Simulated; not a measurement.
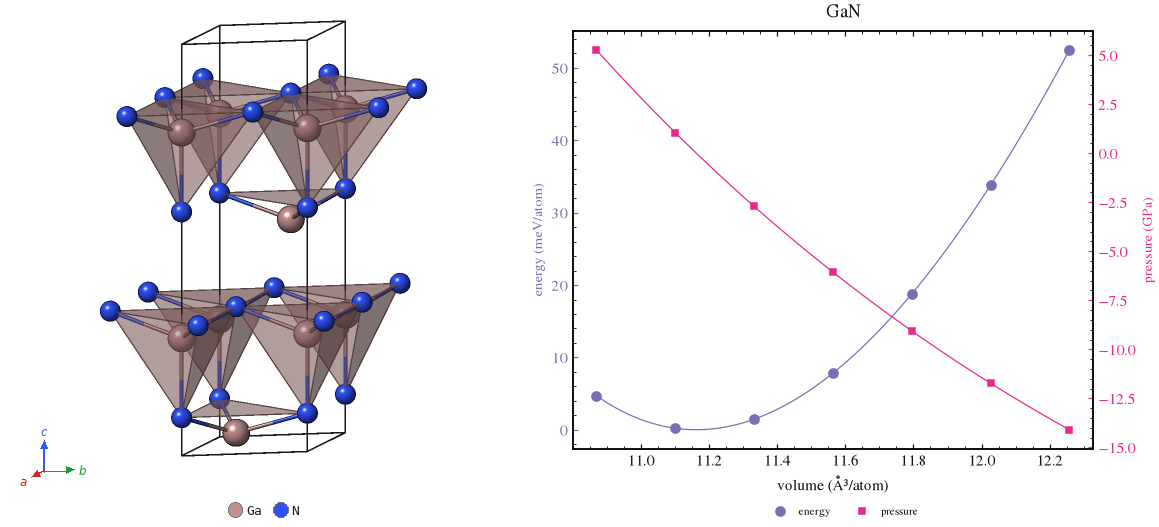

The plot gives the computed energy and pressure against volume for GaN, space group P6_3mc (No. 186). The conventional cell is drawn beside the plot.

Starting cell:
```cif
data_structure
_symmetry_space_group_name_H-M 'P 1'
_symmetry_Int_Tables_number 1
_cell_length_a 3.2115
_cell_length_b 3.2115
_cell_length_c 10.3568
_cell_angle_alpha 90.000
_cell_angle_beta 90.000
_cell_angle_gamma 120.000
_cell_volume 92.51
loop_
_atom_site_label
_atom_site_type_symbol
_atom_site_fract_x
_atom_site_fract_y
_atom_site_fract_z
_atom_site_occupancy
Ga1 Ga 0.00000 0.00000 0.78587 1
Ga2 Ga 0.66667 0.33333 0.03735 1
Ga3 Ga 0.33333 0.66667 0.53735 1
Ga4 Ga 0.00000 0.00000 0.28587 1
N1 N 0.00000 0.00000 0.09304 1
N2 N 0.66667 0.33333 0.34375 1
N3 N 0.00000 0.00000 0.59304 1
N4 N 0.33333 0.66667 0.84374 1
```

How it was computed, with an electronic-structure code: plane-wave DFT, no spin polarisation; energies at scaled volumes of the given cell, shape and fractions fixed, counted from the fit's minimum, third-order Birch-Murnaghan fit. Level: PBEsol.

- k mesh: 10×10×3
- occupations: Fermi–Dirac
- smearing width: 0.05 eV
- potentials: built-in PAW
- wave cutoff: 420 eV
- density cutoff: 1680 eV

> Give the fitted equation-of-state parameters.

A third-order Birch–Murnaghan fit gives V0 = 11.16 Å³/atom, B0 = 186 GPa and B′ = 4.5.

> Read off the course of the pressure.

It falls from 5.26 GPa at volume 10.87 Å³/atom to −14.10 GPa at 12.26 Å³/atom, and changes sign near 11.17 Å³/atom.

Limits of the calculation: the atomic fractions, and in a volume scan the shape, are frozen while scaling, which makes layered, chain and framework solids too stiff.

Time and hardware: a run of the PBEsol equation of state behind this (8 atoms in its input) took 29 s (wall time) on 4 threads of Arm Neoverse V1. The host was shared, and the program was a development build.
